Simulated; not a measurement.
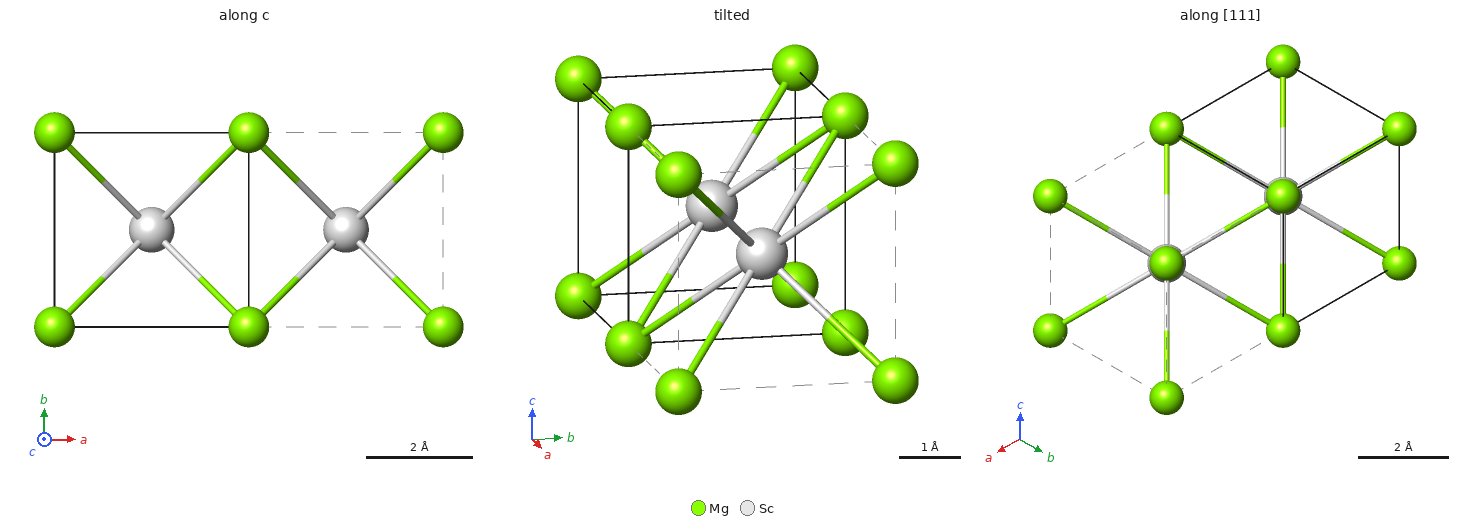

The crystal in a ball-and-stick representation, seen along the c axis, slightly off an axis and along [111]. A 2×1×1 array of cells is drawn; the conventional unit cell has the solid edges.

Characterise what is shown.

- The formula is MgSc.
- Space group Pm-3m (No. 221), lattice primitive cubic.
- The structure is of the kind named caesium chloride (CsCl, B2) type.
- It has 2 atoms to the cell (1 Mg, 1 Sc).
- The coordination shell of Mg holds eight Sc in a cubic arrangement at about 3.2 Å. About every Sc there are eight Mg in a cubic arrangement at about 3.2 Å.
- The bonds build a three-dimensional framework.

Its origin is a structure listed in the Materials Project. The cell was then strained or its atoms displaced on purpose. It went into a calculation with the program.

Time and hardware: the PBE single point behind this (2 atoms in its input) took 9.2 s of wall time on one thread (processor not recorded). The program was a development build.
